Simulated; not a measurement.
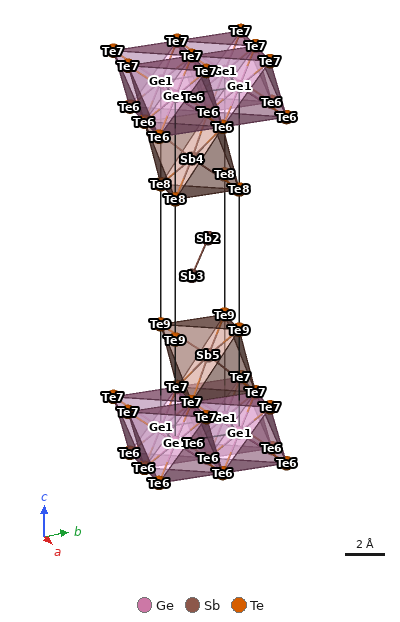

**Figure 1.** The structure (polyhedral view of the cell of the calculation, seen slightly off an axis; polyhedra are completed across the faces of the cell; atoms are numbered from 1 in the order of the input).

**What a change does: single-point calculation on GeSb4Te4**

System: GeSb4Te4 (P-3m1, 9 atoms in the cell).
Method of run A: DFT r2SCAN, scalar-relativistic, plane waves, PAW, no spin polarisation.

The structure derives from a Materials Project entry. Text and figures count atoms from 1; the logs count them from 0 in places.

Input, run A:
```yaml
crystal:
  lattice:
    - [4.2853650613, 0.0, 0.0]
    - [-2.1426825307, 3.7112350076, 0.0]
    - [0.0, 0.0, 18.1183529126]
  atoms:
    - { symbol: Ge, position: [0.0, 0.0, 0.0] }
    - { symbol: Sb, position: [0.3333333333, 0.6666666667, 0.5425046155] }
    - { symbol: Sb, position: [0.6666666667, 0.3333333333, 0.4574953845] }
    - { symbol: Sb, position: [0.6666666667, 0.3333333333, 0.7962608998] }
    - { symbol: Sb, position: [0.3333333333, 0.6666666667, 0.2037391002] }
    - { symbol: Te, position: [0.3333333333, 0.6666666667, 0.9071957889] }
    - { symbol: Te, position: [0.6666666667, 0.3333333333, 0.0928042111] }
    - { symbol: Te, position: [0.0, 0.0, 0.7024724978] }
    - { symbol: Te, position: [0.0, 0.0, 0.2975275022] }
basis:
  ecutwfc: 500
kpoints:
  mp_grid: { grid: [12, 12, 2] }
hamiltonian:
  xc: r2scan
scf:
  occupations: { method: gaussian, width: 0.1 }
output:
  forces: true
  stress: true
  eigenvalues: true
```

Command:
```bash
dft run input.yaml --threads 2 --pin off --max-ram 5120MiB --backend cpu --events-out ev --progress --plain --runs-dir out
```

Hardware: 2 threads of Intel Xeon @ 2.50GHz (Skylake/Cascade Lake), 12 GiB of memory available, shared host.

Output, shortened to warnings, some set-up lines, iterations and results (run A):
```
Basis set: ecut = 500 eV, 7321 PW (Γ), exchange–correlation on 128×128×540 points (64 copies of the dense FFT grid, shifted against one another)
Symmetry: 12 space group operations
k-points: 38 of 288
Initial density: superposition of atomic densities (neutral atoms: chi_scale 0, normalization atom), corrected by the library's trained network
[...]
SCF iter   1: F=—  HF=-58279.266107 eV  |F-HF|=—  |Δ(HF+E_count)|=         —  Δρ=4.22e-3  dr2=6.48e-2  dr2_τ=6.43e-3  ethr=1.77e-3  ⟨swp⟩=8.2  Hψ=12920  notcnv=0  defer=6
SCF iter   2: F=—  HF=-58279.369596 eV  |F-HF|=—  |Δ(HF+E_count)|=   1.03e-1  Δρ=3.94e-3  dr2=5.78e-1  dr2_τ=1.06e-3  ethr=4.69e-5  ⟨swp⟩=2.9  Hψ=6709  notcnv=0  defer=257
SCF iter   3: F=—  HF=-58279.330610 eV  |F-HF|=—  |Δ(HF+E_count)|=   3.90e-2  Δρ=2.42e-3  dr2=4.39e-1  dr2_τ=3.67e-4  ethr=4.69e-5  ⟨swp⟩=3.0  Hψ=5969  notcnv=0  defer=257
SCF iter   4: F=—  HF=-58279.304783 eV  |F-HF|=—  |Δ(HF+E_count)|=   2.58e-2  Δρ=9.15e-4  dr2=2.34e-2  dr2_τ=4.44e-5  ethr=4.69e-5  ⟨swp⟩=1.1  Hψ=3656  notcnv=0  defer=188
SCF iter   5: F=—  HF=-58279.302279 eV  |F-HF|=—  |Δ(HF+E_count)|=   2.50e-3  Δρ=2.32e-4  dr2=2.13e-3  dr2_τ=8.74e-6  ethr=1.69e-5  ⟨swp⟩=2.0  Hψ=3294  notcnv=0  defer=112
SCF iter   6: F=—  HF=-58279.302199 eV  |F-HF|=—  |Δ(HF+E_count)|=   7.95e-5  Δρ=6.20e-5  dr2=3.30e-5  dr2_τ=3.72e-7  ethr=1.54e-6  ⟨swp⟩=1.4  Hψ=2980  notcnv=0  defer=112
SCF iter   7: F=—  HF=-58279.302266 eV  |F-HF|=—  |Δ(HF+E_count)|=   6.73e-5  Δρ=2.17e-5  dr2=1.94e-6  dr2_τ=2.11e-8  ethr=2.39e-8  ⟨swp⟩=4.0  Hψ=6064  notcnv=0  defer=234
SCF iter   8: F=—  HF=-58279.302267 eV  |F-HF|=—  |Δ(HF+E_count)|=   3.00e-7  Δρ=7.93e-6  dr2=2.47e-7  dr2_τ=6.44e-9  ethr=1.41e-9  ⟨swp⟩=2.0  Hψ=5127  notcnv=0  defer=231
SCF iter   9: F=-58279.302267 eV  HF=-58279.302267 eV  |F-HF|=2.17e-9  |Δ(HF+E_count)|=   3.99e-8  Δρ=2.60e-6  dr2=2.03e-8  dr2_τ=6.34e-10  ethr=7.25e-11  ⟨swp⟩=13.3  …
SCF 1 converged in 9 iterations: F = -58279.302267 eV  dr2 = 2.03e-8
SCF converged after 9 iterations
Free energy (F): -58279.302267 eV
Harris-Foulkes:  -58279.302267 eV  (|F-HF|=2.17e-9)
Internal energy: -58279.300568 eV  (E = F + TS)
E sigma→0 (E₀):  -58279.301417 eV
Entropy (-TS):   -0.001699 eV (-0.189 meV/atom)
Fermi energy:    9.125732 eV
--- Per-component energies (eV) ---
  E_band       = -2040.789873
  E_kinetic    = 1649.832628
  E_local      = -15280.051961  (includes V_loc(G=0)·N_el)
  E_nonlocal   = 622.481796
  E_hartree    = 7865.488118
  E_xc         = -1036.247846
  E_vxc        = -921.732952  (∫ρ·V_xc dr)
  E_paw        = -39178.291647  (= ΣΔE_a)
  E_vpaw       = -3901.180690  (= ΣTr[D̂ρ^β])
  E_aug_tail   = -0.000135  (compensation charges beyond the density's cutoff)
  E_vtau       = 58.880282  (kinetic-family band-sum trace: ∫τ·v_τ [+ j·A + Jᵃ·Aᵃ] dr)
  E_ewald      = -12924.589324
  E_core_change = 2.077804  (= ΣΔE_core)
  E_smearing   = -0.001699  (= −TS)
  E_closure    = 0.000000  (closes the sum)
  Σ components = -58279.302267   (vs F -58279.302267, Δ=0.00e0)
--- Forces (eV/Å), atoms counted from 1 ---
  atom   1  Ge    -0.00000000     0.00000000     0.00000000
  atom   2  Sb    -0.00000000     0.00000000     0.00002678
  atom   3  Sb     0.00000000    -0.00000000    -0.00002678
  atom   4  Sb    -0.00000000    -0.00000000    -0.00013779
  atom   5  Sb     0.00000000     0.00000000     0.00013779
  atom   6  Te    -0.00000000     0.00000000     0.00009424
  atom   7  Te     0.00000000    -0.00000000    -0.00009424
  atom   8  Te    -0.00000000     0.00000000     0.00011878
  atom   9  Te     0.00000000    -0.00000000    -0.00011878
  max |Σ_I F_I| component: 1.79e-17 eV/Å
--- Stress (GPa, compression-positive) ---
       -0.000304      -0.000000       0.000000
       -0.000000      -0.000304      -0.000000
        0.000000      -0.000000       0.008201
  P = ⅓ Tr σ = 0.0025 GPa (0.025 kbar)
```

For run B the input was changed thus:
```diff
-    - [4.2853650613, 0.0, 0.0]
-    - [-2.1426825307, 3.7112350076, 0.0]
-    - [0.0, 0.0, 18.1183529126]
+    - [4.3342494749, 0.0, 0.0]
+    - [-2.1671247374, 3.7535701516, 0.0]
+    - [0.0, 0.0, 17.367316]
-    - { symbol: Sb, position: [0.3333333333, 0.6666666667, 0.5425046155] }
-    - { symbol: Sb, position: [0.6666666667, 0.3333333333, 0.4574953845] }
-    - { symbol: Sb, position: [0.6666666667, 0.3333333333, 0.7962608998] }
-    - { symbol: Sb, position: [0.3333333333, 0.6666666667, 0.2037391002] }
-    - { symbol: Te, position: [0.3333333333, 0.6666666667, 0.9071957889] }
-    - { symbol: Te, position: [0.6666666667, 0.3333333333, 0.0928042111] }
-    - { symbol: Te, position: [0.0, 0.0, 0.7024724978] }
-    - { symbol: Te, position: [0.0, 0.0, 0.2975275022] }
+    - { symbol: Sb, position: [0.33333333, 0.66666667, 0.54452] }
+    - { symbol: Sb, position: [0.66666667, 0.33333333, 0.45548] }
+    - { symbol: Sb, position: [0.66666667, 0.33333333, 0.78579] }
+    - { symbol: Sb, position: [0.33333333, 0.66666667, 0.21421] }
+    - { symbol: Te, position: [0.33333333, 0.66666667, 0.9018] }
+    - { symbol: Te, position: [0.66666667, 0.33333333, 0.0982] }
+    - { symbol: Te, position: [0.0, 0.0, 0.687221] }
+    - { symbol: Te, position: [0.0, 0.0, 0.312779] }
-  mp_grid: { grid: [12, 12, 2] }
+  mp_grid: { grid: [6, 6, 1] }
```

Predict how the results change.

With the same functional and potentials, run B lies 5.5 meV per atom higher (other lines of the input change too). The pressure goes from 0.00 to −0.74 GPa. The largest force goes from 0.000 to 0.268 eV/Å. The volume per atom goes from 32.02 to 31.39 Å³. The SCF takes 8 iterations against 9. The irreducible k-points go from 38 to 7. The plane waves at Γ go from 7321 to 7149. On the same kind of shared host run B took about 0.2 times as long.

Output, shortened to warnings, some set-up lines, iterations and results (run B):
```
Basis set: ecut = 500 eV, 7149 PW (Γ), exchange–correlation on 128×128×512 points (64 copies of the dense FFT grid, shifted against one another)
Symmetry: 12 space group operations
k-points: 7 of 36
Initial density: superposition of atomic densities (neutral atoms: chi_scale 0, normalization atom), corrected by the library's trained network
[...]
SCF iter   1: F=—  HF=-58279.220930 eV  |F-HF|=—  |Δ(HF+E_count)|=         —  Δρ=4.21e-3  dr2=5.90e-2  dr2_τ=5.22e-3  ethr=1.77e-3  ⟨swp⟩=8.0  Hψ=2331  notcnv=0  defer=1
SCF iter   2: F=—  HF=-58279.272334 eV  |F-HF|=—  |Δ(HF+E_count)|=   5.14e-2  Δρ=2.55e-3  dr2=9.78e-2  dr2_τ=5.39e-4  ethr=4.28e-5  ⟨swp⟩=2.0  Hψ=1213  notcnv=0  defer=40
SCF iter   3: F=—  HF=-58279.254766 eV  |F-HF|=—  |Δ(HF+E_count)|=   1.76e-2  Δρ=8.21e-4  dr2=1.75e-2  dr2_τ=5.80e-5  ethr=4.28e-5  ⟨swp⟩=2.0  Hψ=1073  notcnv=0  defer=40
SCF iter   4: F=—  HF=-58279.253327 eV  |F-HF|=—  |Δ(HF+E_count)|=   1.44e-3  Δρ=3.37e-4  dr2=1.58e-3  dr2_τ=8.36e-6  ethr=1.27e-5  ⟨swp⟩=1.9  Hψ=622  notcnv=0  defer=40
SCF iter   5: F=—  HF=-58279.253050 eV  |F-HF|=—  |Δ(HF+E_count)|=   2.77e-4  Δρ=9.26e-5  dr2=3.05e-5  dr2_τ=6.87e-7  ethr=1.15e-6  ⟨swp⟩=2.0  Hψ=751  notcnv=0  defer=38
SCF iter   6: F=—  HF=-58279.253032 eV  |F-HF|=—  |Δ(HF+E_count)|=   1.77e-5  Δρ=2.39e-5  dr2=6.34e-6  dr2_τ=9.51e-8  ethr=2.21e-8  ⟨swp⟩=2.0  Hψ=981  notcnv=0  defer=31
SCF iter   7: F=—  HF=-58279.253033 eV  |F-HF|=—  |Δ(HF+E_count)|=   2.42e-7  Δρ=8.24e-6  dr2=2.59e-7  dr2_τ=5.48e-9  ethr=4.60e-9  ⟨swp⟩=2.0  Hψ=647  notcnv=0  defer=31
SCF iter   8: F=-58279.253033 eV  HF=-58279.253033 eV  |F-HF|=7.33e-9  |Δ(HF+E_count)|=   1.17e-7  Δρ=2.33e-6  dr2=1.56e-8  dr2_τ=2.86e-10  ethr=7.25e-11  ⟨swp⟩=11.6  Hψ=2836 …
SCF 1 converged in 8 iterations: F = -58279.253033 eV  dr2 = 1.56e-8
SCF converged after 8 iterations
Free energy (F): -58279.253033 eV
Harris-Foulkes:  -58279.253033 eV  (|F-HF|=7.33e-9)
Internal energy: -58279.247199 eV  (E = F + TS)
E sigma→0 (E₀):  -58279.250116 eV
Entropy (-TS):   -0.005834 eV (-0.648 meV/atom)
Fermi energy:    9.290865 eV
--- Per-component energies (eV) ---
  E_band       = -2005.460292
  E_kinetic    = 1648.179752
  E_local      = -14112.092167  (includes V_loc(G=0)·N_el)
  E_nonlocal   = 621.987361
  E_hartree    = 7299.618888
  E_xc         = -1035.625959
  E_vxc        = -920.977370  (∫ρ·V_xc dr)
  E_paw        = -39177.994810  (= ΣΔE_a)
  E_vpaw       = -3900.641768  (= ΣTr[D̂ρ^β])
  E_aug_tail   = -0.000136  (compensation charges beyond the density's cutoff)
  E_vtau       = 58.843212  (kinetic-family band-sum trace: ∫τ·v_τ [+ j·A + Jᵃ·Aᵃ] dr)
  E_ewald      = -13525.397931
  E_core_change = 2.077804  (= ΣΔE_core)
  E_smearing   = -0.005834  (= −TS)
  E_closure    = 0.000000  (closes the sum)
  Σ components = -58279.253033   (vs F -58279.253033, Δ=0.00e0)
--- Forces (eV/Å), atoms counted from 1 ---
  atom   1  Ge     0.00000000    -0.00000000     0.00000000
  atom   2  Sb    -0.00000000    -0.00000000    -0.24365538
  atom   3  Sb     0.00000000     0.00000000     0.24365538
  atom   4  Sb    -0.00000000     0.00000000    -0.04984670
  atom   5  Sb     0.00000000    -0.00000000     0.04984670
  atom   6  Te     0.00000000     0.00000000     0.07415111
  atom   7  Te    -0.00000000    -0.00000000    -0.07415111
  atom   8  Te     0.00000000     0.00000000     0.26756151
  atom   9  Te    -0.00000000    -0.00000000    -0.26756151
  max |Σ_I F_I| component: 1.39e-17 eV/Å
--- Stress (GPa, compression-positive) ---
       -0.793593       0.000000      -0.000000
       -0.000000      -0.793593      -0.000000
       -0.000000      -0.000000      -0.618798
  P = ⅓ Tr σ = -0.7353 GPa (-7.353 kbar)
```

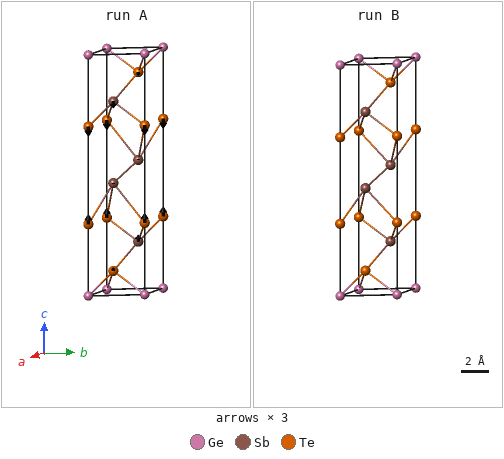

**Figure 2.** The two input geometries at one scale (ball-and-stick view of the cell of the calculation, seen slightly off an axis). The black arrows on the first give the shifts of the atoms relative to the cell, with their mean removed, magnified 3 times. The largest moves relative to the cell, 0.26 Å, are those of Te atoms. Largest moves by element: Te 0.26 Å, Sb 0.18 Å. Ge stays in place. (The mean shift of all atoms is removed.) The volume changes by −1.9 %, with a = b 4.285 → 4.334 Å (+1.1 %), c 18.118 → 17.367 Å (−4.1 %). Among the contacts that change: Sb–Te 3.811 → 3.522 Å, Ge–Te 2.991 → 3.028 Å, Sb–Te 3.002 → 3.032 Å, Sb–Sb 2.914 → 2.942 Å.

The two runs side by side:

| quantity | run A | run B |
| --- | --- | --- |
| outcome | converged | converged |
| free energy per atom (eV) | −6475.4780 | −6475.4726 |
| energy per atom, smearing taken to zero (eV) | −6475.4779 | −6475.4722 |
| gap on the mesh (eV) | 0.00 | 0.00 |
| pressure (GPa) | 0.00 | −0.74 |
| volume per atom (Å³) | 32.02 | 31.39 |
| largest force (eV/Å) | 0.000 | 0.268 |
| SCF iterations | 9 | 8 |
| irreducible k-points | 38 | 7 |
| plane waves at Γ | 7321 | 7149 |
| wall time (shared host) | 87 s | 17 s |
